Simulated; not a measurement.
Consider Zn₁₈SO₁₇ (cell with a defect).

The calculation's input:

```
crystal:
  lattice:
    - [-1.0e-10, -5.680065669, -5.2931776513]
    - [-4.9190811645, 2.8400328345, -5.2931776513]
    - [4.9190811645, 2.8400328344, -5.2931776513]
  atoms:
    - { symbol: Zn, position: [0.388688156, 0.0553548227, 0.0553548227] }
    - { symbol: Zn, position: [0.0553548227, 0.388688156, 0.0553548227] }
    - { symbol: Zn, position: [0.388688156, 0.7220214894, 0.388688156] }
    - { symbol: Zn, position: [0.388688156, 0.388688156, 0.7220214894] }
    - { symbol: Zn, position: [0.0553548227, 0.0553548227, 0.388688156] }
    - { symbol: Zn, position: [0.7220214894, 0.7220214894, 0.0553548227] }
    - { symbol: Zn, position: [0.7220214894, 0.388688156, 0.388688156] }
    - { symbol: Zn, position: [0.0553548227, 0.7220214894, 0.7220214894] }
    - { symbol: Zn, position: [0.7220214894, 0.0553548227, 0.7220214894] }
    - { symbol: Zn, position: [0.4442437116, 0.4442437116, 0.1109103782] }
    - { symbol: Zn, position: [0.1109103782, 0.7775770449, 0.1109103782] }
    - { symbol: Zn, position: [0.4442437116, 0.1109103782, 0.4442437116] }
    - { symbol: Zn, position: [0.4442437116, 0.7775770449, 0.7775770449] }
    - { symbol: Zn, position: [0.1109103782, 0.4442437116, 0.4442437116] }
    - { symbol: Zn, position: [0.7775770449, 0.1109103782, 0.1109103782] }
    - { symbol: Zn, position: [0.7775770449, 0.7775770449, 0.4442437116] }
    - { symbol: Zn, position: [0.1109103782, 0.1109103782, 0.7775770449] }
    - { symbol: Zn, position: [0.7775770449, 0.4442437116, 0.7775770449] }
    - { symbol: S, position: [0.2623196218, 0.9289862884, 0.9289862884] }
    - { symbol: O, position: [0.9289862884, 0.2623196218, 0.9289862884] }
    - { symbol: O, position: [0.2623196218, 0.5956529551, 0.2623196218] }
    - { symbol: O, position: [0.2623196218, 0.2623196218, 0.5956529551] }
    - { symbol: O, position: [0.9289862884, 0.9289862884, 0.2623196218] }
    - { symbol: O, position: [0.5956529551, 0.5956529551, 0.9289862884] }
    - { symbol: O, position: [0.5956529551, 0.2623196218, 0.2623196218] }
    - { symbol: O, position: [0.9289862884, 0.5956529551, 0.5956529551] }
    - { symbol: O, position: [0.5956529551, 0.9289862884, 0.5956529551] }
    - { symbol: O, position: [0.3178751773, 0.3178751773, 0.984541844] }
    - { symbol: O, position: [0.984541844, 0.6512085106, 0.984541844] }
    - { symbol: O, position: [0.3178751773, 0.984541844, 0.3178751773] }
    - { symbol: O, position: [0.3178751773, 0.6512085106, 0.6512085106] }
    - { symbol: O, position: [0.984541844, 0.3178751773, 0.3178751773] }
    - { symbol: O, position: [0.6512085106, 0.984541844, 0.984541844] }
    - { symbol: O, position: [0.6512085106, 0.6512085106, 0.3178751773] }
    - { symbol: O, position: [0.984541844, 0.984541844, 0.6512085106] }
    - { symbol: O, position: [0.6512085106, 0.3178751773, 0.6512085106] }
  host:
    lattice:
      - [3.279387443, 0.0, 0.0]
      - [-1.6396937215, 2.8400328345, 0.0]
      - [0.0, 0.0, 5.2931776513]
    atoms:
      - { symbol: Zn, position: [0.6666666667, 0.3333333333, 0.5006021986] }
      - { symbol: Zn, position: [0.3333333333, 0.6666666667, 0.0006021986] }
      - { symbol: O, position: [0.6666666667, 0.3333333333, 0.8797078014] }
      - { symbol: O, position: [0.3333333333, 0.6666666667, 0.3797078014] }
basis:
  ecutwfc: 420
  xc_grid: 2
kpoints:
  mp_grid: { grid: [2, 2, 2], shift: [0.5, 0.5, 0.5] }
hamiltonian:
  xc: pbe
scf:
  occupations: { method: gaussian, width: 0.02 }
output:
  forces: true
  stress: false
  eigenvalues: true
  charged_corrections: { defect_position: [0.26231962, 0.92898629, 0.92898629] }
  write_density: true
  write_potential: true
  elf: true
  volumetric_format: npy
relax:
  adjacent_minimum: "off"
  f_tol: 0.03
  max_steps: 40
```

Command:

```sh
dft run input.yaml --threads 8 --pin off --max-ram 16384MiB --backend cpu --events-out ev --progress --plain --runs-dir out
```

The fields are those of the run's last geometry, not of the input's.

Theory: DFT PBE, scalar-relativistic, plane waves, PAW.

Question: What can the converged valence pseudo-density and electron localisation function tell about the bonding?

Answer: Zn–O (1.98 Å): ρ is about 0.59 e/Å³ halfway; the ELF peaks at about 0.85 in the valence shell of O, 0.6 Å from its nucleus, and is about 0.25 at the midpoint (no localised pair shows between them).
Zn–S (2.26 Å): ρ at the midpoint is about 0.58 e/Å³; the ELF peaks at about 0.90 in the valence shell of S, 0.8 Å from its nucleus, and is about 0.55 at the midpoint.
Zn–O (2.02 Å): the density is about 0.54 e/Å³ at the midpoint; the ELF peaks at about 0.85 in the valence shell of O, 0.6 Å from its nucleus, and is about 0.25 at the midpoint; no localised pair shows between them.

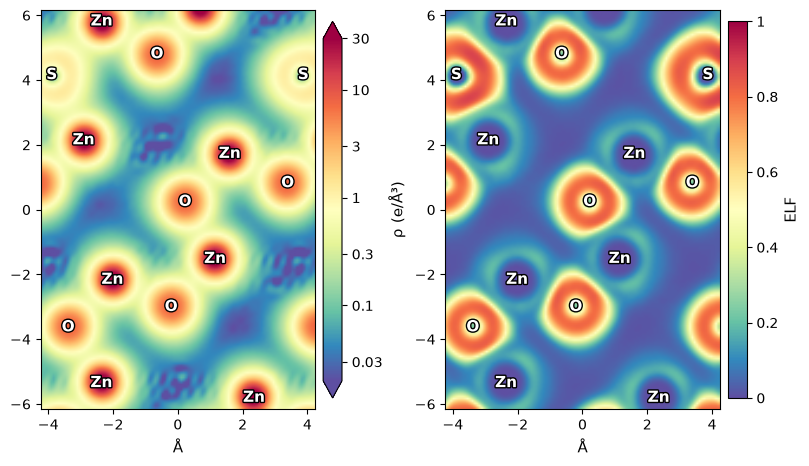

Computed valence pseudo-density and electron localisation function on the (101̄) plane of the calculation cell, in this order. 

In a PAW calculation such maps are meaningful between the atoms, not at the nuclei.

Cost: the PBE relaxation behind this (36 atoms in its input) took 32 s on 8 threads of Arm Neoverse V1, with a peak memory of 1.2 GiB. The machine was shared with other jobs. The program was a development build.
